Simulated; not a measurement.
# Two runs on GaAs

System: GaAs (4 atoms in the cell).
Method of the first run: DFT, PBE, plane waves, PAW, no spin polarisation.

The structure derives from a Materials Project entry. The geometry comes from this level: r2SCAN. Text and figures count atoms from 1; the logs count them from 0 in places.

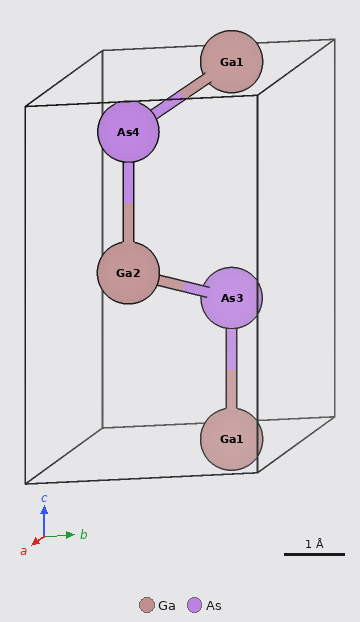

**Figure 1.** The structure (ball-and-stick view of the cell of the calculation, seen slightly off an axis; atoms are numbered from 1 in the order of the input). An atom can appear more than once, as a periodic image.

### The input, the first run
```yaml
crystal:
  lattice:
    - [3.994908944, 0.0, 0.0]
    - [-1.997454472, 3.4596926313, 0.0]
    - [0.0, 0.0, 6.5830331105]
  atoms:
    - { symbol: Ga, position: [0.3333333333, 0.6666666667, 1.0000464729] }
    - { symbol: Ga, position: [0.6666666667, 0.3333333333, 0.5000464729] }
    - { symbol: As, position: [0.3333333333, 0.6666666667, 0.3739535271] }
    - { symbol: As, position: [0.6666666667, 0.3333333333, 0.8739535271] }
kpoints:
  mp_grid: { grid: [6, 6, 4] }
hamiltonian:
  xc: pbe
scf:
  occupations: { method: fixed }
  n_extra_bands: 5
output:
  forces: true
  stress: true
  eigenvalues: true
```

Launched with:
```bash
dft run input.yaml --threads 4 --pin off --max-ram 4608MiB --backend cpu --events-out ev --progress --plain --runs-dir out
```

Hardware: 4 threads of Intel Xeon (Sapphire Rapids), 32 GiB of memory available, shared host.

### Output, shortened to warnings, some set-up lines, iterations and results (the first run)
```
Basis set: ecut = 420 eV, 1763 PW (Γ), exchange–correlation on 54×54×90 points (8 copies of the dense FFT grid, shifted against one another)
Symmetry: 12 space group operations
k-points: 21 of 144 (time reversal used)
Initial density: superposition of atomic densities (neutral atoms: chi_scale 0, normalization atom), corrected by the library's trained network
[...]
SCF iter   1: F=—  HF=-17279.620192 eV  |F-HF|=—  |Δ(HF+E_count)|=         —  Δρ=1.45e-3  dr2=2.89e-3  ethr=1.77e-3  ⟨swp⟩=4.8  Hψ=2306  notcnv=0  defer=49
SCF iter   2: F=—  HF=-17279.617854 eV  |F-HF|=—  |Δ(HF+E_count)|=   2.34e-3  Δρ=7.74e-4  dr2=6.60e-4  ethr=5.17e-6  ⟨swp⟩=2.0  Hψ=1283  notcnv=0  defer=61
SCF iter   3: F=—  HF=-17279.617760 eV  |F-HF|=—  |Δ(HF+E_count)|=   9.33e-5  Δρ=3.56e-4  dr2=1.71e-4  ethr=1.18e-6  ⟨swp⟩=2.0  Hψ=1092  notcnv=0  defer=61
SCF iter   4: F=—  HF=-17279.617797 eV  |F-HF|=—  |Δ(HF+E_count)|=   3.64e-5  Δρ=1.42e-4  dr2=1.95e-5  ethr=3.05e-7  ⟨swp⟩=2.0  Hψ=859  notcnv=0  defer=58
SCF iter   5: F=—  HF=-17279.617799 eV  |F-HF|=—  |Δ(HF+E_count)|=   2.19e-6  Δρ=4.17e-5  dr2=1.81e-6  ethr=3.48e-8  ⟨swp⟩=2.0  Hψ=1050  notcnv=0  defer=21
SCF iter   6: F=-17279.617800 eV  HF=-17279.617800 eV  |F-HF|=3.81e-9  |Δ(HF+E_count)|=   9.46e-7  Δρ=8.79e-6  dr2=5.84e-8  ethr=1.79e-10  ⟨swp⟩=8.4  Hψ=3720  notcnv=0
SCF 1 converged in 6 iterations: F = -17279.617800 eV  dr2 = 5.84e-8
SCF converged after 6 iterations
Free energy (F): -17279.617800 eV
Harris-Foulkes:  -17279.617800 eV  (|F-HF|=3.81e-9)
Internal energy: -17279.617800 eV  (E = F + TS)
E sigma→0 (E₀):  -17279.617800 eV
Fermi energy:    8.191059 eV
--- Per-component energies (eV) ---
  E_band       = -628.206432
  E_kinetic    = 438.686063
  E_local      = -7865.931818  (includes V_loc(G=0)·N_el)
  E_nonlocal   = -491.339656
  E_hartree    = 3962.414952
  E_xc         = -296.738475
  E_vxc        = -274.740289  (∫ρ·V_xc dr)
  E_paw        = -7648.917040  (= ΣΔE_a)
  E_vpaw       = -359.729462  (= ΣTr[D̂ρ^β])
  E_aug_tail   = -0.000245  (compensation charges beyond the density's cutoff)
  E_ewald      = -5377.791581
  E_smearing   = -0.000000  (= −TS)
  E_closure    = 0.000000  (closes the sum)
  Σ components = -17279.617800   (vs F -17279.617800, Δ=0.00e0)
--- Forces (eV/Å), atoms counted from 1 ---
  atom   1  Ga     0.00000000    -0.00000000     0.00022994
  atom   2  Ga     0.00000000     0.00000000     0.00022994
  atom   3  As     0.00000000    -0.00000000    -0.00023871
  atom   4  As    -0.00000000     0.00000000    -0.00023871
  max |Σ_I F_I| component: 1.75e-5 eV/Å
--- Stress (GPa, compression-positive) ---
        2.763342      -0.000000       0.000000
        0.000000       2.763342       0.000000
        0.000000       0.000000       2.667942
  P = ⅓ Tr σ = 2.7315 GPa (27.315 kbar)
```

The input of the second run differs as follows (lines with − go, lines with + come):
```diff
-  occupations: { method: fixed }
+  occupations: { method: fermi_dirac, width: 0.5 }
```

What does this change do to the results?

The energy of the second run (smearing taken to zero) is 32.8 meV per atom higher, which measures how much it depends on this numerical setting. The pressure goes from 2.73 to 3.54 GPa. The largest force goes from 0.000 to 0.022 eV/Å. The number of SCF iterations is the same.

### Output, shortened to warnings, some set-up lines, iterations and results (the second run)
```
Basis set: ecut = 420 eV, 1763 PW (Γ), exchange–correlation on 54×54×90 points (8 copies of the dense FFT grid, shifted against one another)
Symmetry: 12 space group operations
k-points: 21 of 144 (time reversal used)
Initial density: superposition of atomic densities (neutral atoms: chi_scale 0, normalization atom), corrected by the library's trained network
[...]
SCF iter   1: F=—  HF=-17279.798199 eV  |F-HF|=—  |Δ(HF+E_count)|=         —  Δρ=2.93e-3  dr2=1.33e-2  ethr=1.77e-3  ⟨swp⟩=5.0  Hψ=2316  notcnv=0
SCF iter   2: F=—  HF=-17279.795763 eV  |F-HF|=—  |Δ(HF+E_count)|=   2.44e-3  Δρ=1.86e-3  dr2=3.92e-3  ethr=2.37e-5  ⟨swp⟩=2.0  Hψ=1246  notcnv=0
SCF iter   3: F=—  HF=-17279.794099 eV  |F-HF|=—  |Δ(HF+E_count)|=   1.66e-3  Δρ=7.19e-4  dr2=3.66e-4  ethr=7.00e-6  ⟨swp⟩=2.0  Hψ=1082  notcnv=0
SCF iter   4: F=—  HF=-17279.793745 eV  |F-HF|=—  |Δ(HF+E_count)|=   3.53e-4  Δρ=1.08e-4  dr2=1.25e-5  ethr=6.53e-7  ⟨swp⟩=2.0  Hψ=1074  notcnv=0
SCF iter   5: F=—  HF=-17279.793735 eV  |F-HF|=—  |Δ(HF+E_count)|=   1.04e-5  Δρ=3.75e-5  dr2=7.56e-7  ethr=2.23e-8  ⟨swp⟩=2.0  Hψ=1359  notcnv=0
SCF iter   6: F=-17279.793735 eV  HF=-17279.793735 eV  |F-HF|=6.81e-9  |Δ(HF+E_count)|=   3.14e-7  Δρ=7.65e-6  dr2=3.97e-8  ethr=1.79e-10  ⟨swp⟩=5.9  Hψ=3205  notcnv=0
SCF 1 converged in 6 iterations: F = -17279.793735 eV  dr2 = 3.97e-8
SCF converged after 6 iterations
Free energy (F): -17279.793735 eV
Harris-Foulkes:  -17279.793735 eV  (|F-HF|=6.81e-9)
Internal energy: -17279.179549 eV  (E = F + TS)
E sigma→0 (E₀):  -17279.486642 eV
Entropy (-TS):   -0.614186 eV (-153.546 meV/atom)
Fermi energy:    8.528471 eV
--- Per-component energies (eV) ---
  E_band       = -629.340916
  E_kinetic    = 438.783517
  E_local      = -7863.568390  (includes V_loc(G=0)·N_el)
  E_nonlocal   = -491.936801
  E_hartree    = 3960.159042
  E_xc         = -296.907235
  E_vxc        = -274.895326  (∫ρ·V_xc dr)
  E_paw        = -7647.917855  (= ΣΔE_a)
  E_vpaw       = -358.040438  (= ΣTr[D̂ρ^β])
  E_aug_tail   = -0.000245  (compensation charges beyond the density's cutoff)
  E_ewald      = -5377.791581
  E_smearing   = -0.614186  (= −TS)
  E_closure    = -0.000000  (closes the sum)
  Σ components = -17279.793735   (vs F -17279.793735, Δ=0.00e0)
--- Forces (eV/Å), atoms counted from 1 ---
  atom   1  Ga     0.00000000    -0.00000000     0.02230549
  atom   2  Ga     0.00000000     0.00000000     0.02230549
  atom   3  As    -0.00000000    -0.00000000    -0.02231069
  atom   4  As    -0.00000000     0.00000000    -0.02231069
  max |Σ_I F_I| component: 1.04e-5 eV/Å
--- Stress (GPa, compression-positive) ---
        3.635123       0.000000       0.000000
       -0.000000       3.635123      -0.000000
        0.000000       0.000000       3.350397
  P = ⅓ Tr σ = 3.5402 GPa (35.402 kbar)
```

### The two runs side by side

| quantity | the first run | the second run |
| --- | --- | --- |
| outcome | converged | converged |
| free energy per atom (eV) | −4319.9044 | −4319.9484 |
| energy per atom, smearing taken to zero (eV) | −4319.9044 | −4319.8717 |
| pressure (GPa) | 2.73 | 3.54 |
| largest force (eV/Å) | 0.000 | 0.022 |
| SCF iterations | 6 | 6 |
| irreducible k-points | 21 | 21 |
| plane waves at Γ | 1763 | 1763 |
| wall time (shared host) | 1.9 s | 2 s |
